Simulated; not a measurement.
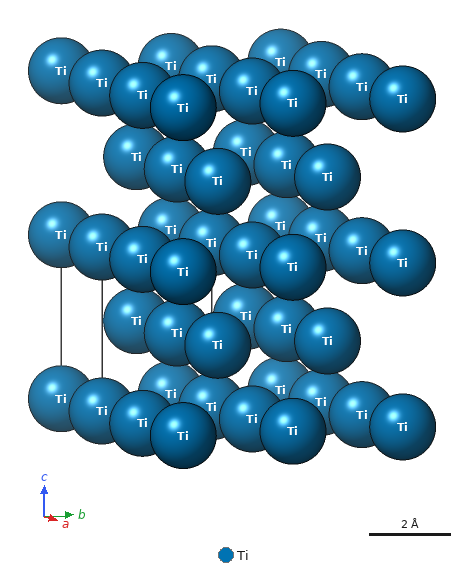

A crystal of Ti (set up in Immm), before the relaxation. Style: spheres-only. Shown: the cell of the calculation, repeated 3 × 2 × 2 with one cell outlined, slightly off an axis.

Case: uniaxial strain along a of +2.0 %; b, c and atoms relaxed.

These are results of DFT r2SCAN, scalar-relativistic, plane waves, PAW, not measurements.

Input file:
```yaml
crystal:
  lattice:
    - [2.0962546468, 2.0962546468, 0.0]
    - [-2.0448758565, 2.0448758565, 0.0]
    - [0.0, 0.0, 4.089751713]
  atoms:
    - { symbol: Ti, position: [0.0, 0.0, 0.0] }
    - { symbol: Ti, position: [0.5, 0.5, 0.5] }
basis:
  ecutwfc: 500
kpoints:
  mp_grid: { grid: [18, 18, 12] }
hamiltonian:
  xc: r2scan
scf:
  occupations: { method: gaussian, width: 0.1 }
output:
  forces: true
  stress: true
  eigenvalues: true
  write_density: true
  write_potential: true
  elf: true
  volumetric_format: npy
relax:
  adjacent_minimum: "off"
  f_tol: 0.008
  max_steps: 40
  cell: { stress_tol: 0.015, fix: [a, angles] }
```

Run as
```bash
dft run input.yaml --threads 1 --pin off --max-ram 2560MiB --backend cpu --events-out ev --progress --plain --runs-dir out
```

What does the optimiser find from here?

The atoms keep their places relative to the cell (all moves are under 0.005 Å). Cell: a unchanged at 2.965 Å, b 2.892 → 2.916 Å (+0.9 %), c 4.090 → 4.041 Å (−1.2 %). Volume −0.3 %. Among the contacts that change: Ti1–Ti1 2.892 → 2.916 Å, Ti1–Ti2 2.910 → 2.899 Å. The space group, which depends on the tolerance, stays Immm (No. 71). The energy falls by 1.2 meV per cell of the calculation in 4 accepted moves (5 points after the start). All forces vanish by symmetry, so only the cell relaxes. Pressure: −1.07 GPa at the start and −0.70 GPa at the end. The SCF was repeated once at an unchanged geometry on a basis and grid sized afresh for the cell, which shifted the energy by 0.1 meV per cell of the calculation at most. Cost: 8.1 min on 1 thread of Intel(R) Xeon(R) Processor @ 2.50GHz (Skylake/Cascade Lake), on a shared host, peak memory 0.82 GiB.

Step by step:

| step | E − E(0), meV/atom | pressure, GPa | volume, Å³/atom | note |
| --- | --- | --- | --- | --- |
| 0 | 0.00 | -1.07 | 17.531 |  |
| 1 | -0.55 | -0.69 | 17.470 |  |
| 2 | -0.54 | -1.02 | 17.523 |  |
| 3 | -0.65 | -0.71 | 17.472 |  |
| 4 | -0.65 | -0.69 | 17.470 |  |
| 5 | -0.62 | -0.70 | 17.470 | same geometry, new basis |

After the run, drawn alike:

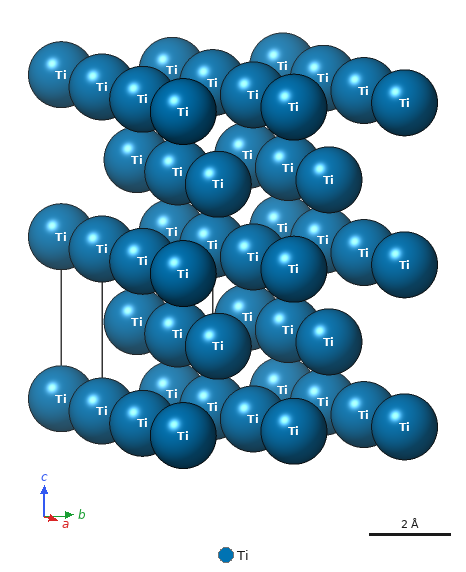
